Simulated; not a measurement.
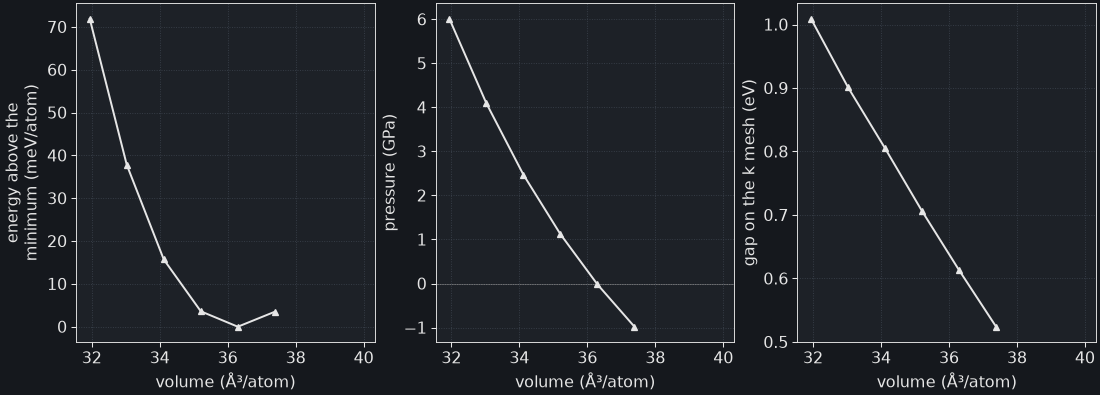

Plotted: energy above the minimum, pressure and gap on the k mesh against volume for CdTe, space group P6_3mc (No. 186).

The given structure:
```xyz
4
Lattice="4.6767 0.0000 0.0000 -2.3384 4.0502 0.0000 0.0000 0.0000 7.6655" Properties=species:S:1:pos:R:3 pbc="T T T"
Cd    0.0000    2.7001    0.0017
Cd    2.3384    1.3501    3.8344
Te    0.0000    2.7001    2.8729
Te    2.3384    1.3501    6.7056
```

How it was computed, with an electronic-structure code: third-order Birch-Murnaghan fit to density functional energies at scaled volumes of the given relaxed cell, shape and atoms relaxed at each volume (as far as symmetry leaves them free); energies count from the fitted minimum; plane waves with PAW datasets, Γ-centred k mesh. Level: PBE, no spin polarisation.

wave cutoff 420 eV; k mesh 6×6×4; occupations Gaussian; smearing width 0.02 eV.

The points at volume 38.477 Å³/atom and 39.929 Å³/atom are left out of the plot. What values does the calculation give there?

| volume (Å³/atom) | energy above the minimum (meV/atom) | pressure (GPa) | gap on the k mesh (eV) |
| --- | --- | --- | --- |
| 38.477 | 13.0 | −1.79 | 0.440 |
| 39.929 | 33.4 | −2.67 | 0.334 |

Limits of the calculation: a crossing between the sampled k points may be missed; coarse k mesh.

Wall-clock times with 4 atoms in the input, where recorded: PBE fixed-volume relaxation (7 runs), 33 to 53 s each; PBE cell relaxation, 2.3 min. They ran on one thread of Intel Xeon at 2.5 GHz (Skylake/Cascade Lake). Each time covers all that its run computed. The hosts were shared with other jobs. The program was a development build.
